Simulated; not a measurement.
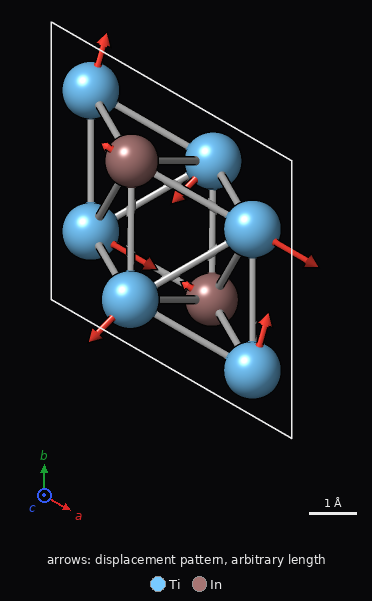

Phonons of crystalline Ti3In, space group P6₃/mmc (No. 194), at the zone centre. The optical levels lie at 80 (×2), 111 (×3), 139 (×2), 170, 172 (×2), 184, 208 (×2), 213 (×2), 214, 215 (×2), 235 (×2), 249 cm⁻¹. One mode is drawn. Displacements are drawn as red arrows; their common scale and sign are arbitrary. Style: ball-and-stick. Shown: the cell of the calculation, along the c axis.

All numbers below come from DFT PBE, scalar-relativistic, plane waves, PAW. Settings: plane-wave cutoff 420 eV; k-point mesh 6 × 6 × 8; occupations fermi dirac; smearing width 0.15 eV; no spin polarisation.

The frequencies depend somewhat on the k-mesh and the smearing.

Which of these frequencies is the drawn mode's?

The level at 235 cm⁻¹. This is the E₁u mode (doubly degenerate; one member of the set is drawn), optical level 11 of 12, counted from below (close levels taken together), infrared-active by symmetry. The kinetic energy is shared as Ti 92 %, In 8 %. In this calculation the crystal has no gap, so free carriers would screen its infrared response.

Time and hardware: a run of the PBE phonon calculation behind this needed 28 min of wall time on one thread of Intel Xeon at 2.5 GHz (Skylake/Cascade Lake), with a peak memory of 1.7 GiB. The host was shared, and the program was a development build.
